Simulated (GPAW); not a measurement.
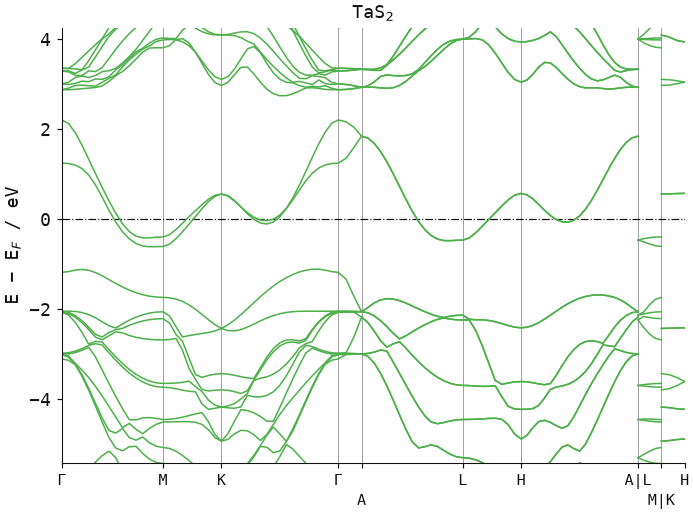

Band structure. Energies are counted from the Fermi level.

What lattice type does the k path imply?

Answer. A hexagonal (primitive) lattice: the path Γ–M–K–Γ–A–L–H–A|L–M|K–H runs through the special points of its Brillouin zone.

The material is TaS₂, space group P6_3/mmc (No. 194), 6 atoms in the cell; a = 3.339 Å, c = 12.551 Å (hexagonal axes).

Method: r2SCAN, Ta d U = 6.2 eV, GPAW PAW data sets (gpaw-data 1.2.1), no spin polarisation, no spin-orbit coupling, 6×6×2 k mesh, 600 eV cutoff, Fermi-Dirac smearing of 0.05 eV (GPAW 26.7.0).

Does this material conduct, going by its bands?

Answer. A metal: 2 bands cross the Fermi level along this path.

On which lines of the path do bands cross the Fermi level?

Answer. Bands cross the Fermi level on Γ–M, M–K, K–Γ, A–L, L–H and H–A, and not on Γ–A, L–M and K–H.

Which levels at L lie nearest to the Fermi level?

Answer. At L the nearest levels lie 0.47 eV below and 4.00 eV above the Fermi level.

The k mesh is coarse (spacing up to 0.36 Å⁻¹), so the values aren't converged. The PAW data sets were made with another functional. U without spin polarisation on a metal has little footing. Spin-orbit coupling is left out, which matters for Ta. The cell is at 6 GPa in this functional. The cell is a database's computed one. Bands are joined in order of energy, so crossings between the computed points show as kinks or gaps.

The r2SCAN+U band structure behind this (6 atoms in its input) took 7.7 min of wall time on one thread of Intel Xeon Platinum 8488C (Sapphire Rapids). The host was shared with other jobs.
